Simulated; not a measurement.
System: BaWO₄, space group I4_1/a, 12 atoms in the primitive cell.

```cif
data_structure
_symmetry_space_group_name_H-M 'I4_1/a:1'
_symmetry_Int_Tables_number 88
_cell_length_a 5.6667
_cell_length_b 5.6667
_cell_length_c 12.7385
_cell_angle_alpha 90.000
_cell_angle_beta 90.000
_cell_angle_gamma 90.000
_cell_volume 409.06
loop_
_atom_site_label
_atom_site_type_symbol
_atom_site_symmetry_multiplicity
_atom_site_Wyckoff_symbol
_atom_site_fract_x
_atom_site_fract_y
_atom_site_fract_z
_atom_site_occupancy
W1 W 4 a 0.00000 0.00000 0.00000 1
Ba1 Ba 4 b 0.50000 0.50000 0.00000 1
O1 O 16 f 0.87451 0.26925 0.32860 1
```

Level of theory: PBEsol, built-in PAW, no spin polarisation, no spin-orbit coupling, 7×7×7 k mesh, 420 eV cutoff.

What will the band structure and density of states look like? The path is Γ–X–Y–Σ–Γ–Z–Σ1–N–P–Y1–Z|X–P.

An insulator. The gap along this path is 4.67 eV, from the valence-band top at Γ to the conduction-band bottom at Z; the smallest direct gap, at Γ, is only slightly larger at 4.70 eV. At Γ the lowest conduction band lies only 0.03 eV higher. At Σ the top valence band lies only 0.09 eV lower. Two bands meet at the valence-band top at Γ: it is doubly degenerate (spin aside). The top valence band spans 0.3 eV and the lowest conduction band 0.3 eV. The direct gaps are 5.08 eV at X, 4.94 eV at Y1 and 4.77 eV at Z.

Spin-orbit coupling is left out, which matters for W. The PAW data sets were made with another functional. LDA, GGA and most meta-GGA functionals understate gaps. The cell is a database's computed one. In reduced coordinates of the cell that was run, X is (0.5, −0.5, 0), Y is (0.5, −0.5, 0.099), Σ is (0.299, −0.299, 0.299), Z is (0.5, 0.5, −0.5), Σ1 is (0.701, 0.299, −0.299), N is (0.5, 0, 0), P is (0.75, −0.25, −0.25) and Y1 is (0.901, 0.099, −0.5).

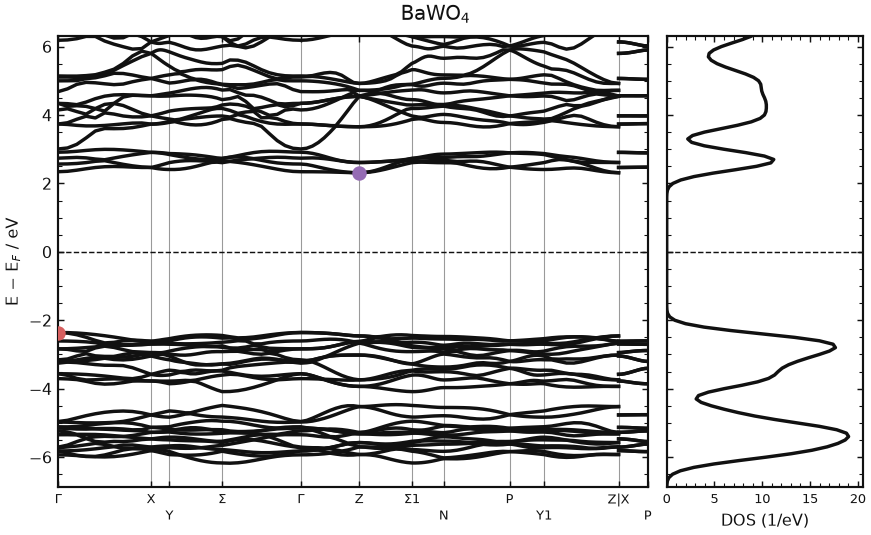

Band structure and density of states. Energies are counted from the Fermi level. The DOS curve is built from the levels of the k mesh with Gaussians 0.55 eV wide, which also blur the band edges; ripples of that width can come from the mesh.

Cost: the PBEsol band structure behind this (12 atoms in its input) took 45 s (wall time) on 4 threads of Arm Neoverse V1, with a peak memory of 1.2 GiB. Launch command: `dft run input.yaml --threads 4 --pin off --max-ram 11264MiB --backend cpu --events-out ev --progress --plain --runs-dir out`. The host was shared, so the time is rough. The program was a development build.
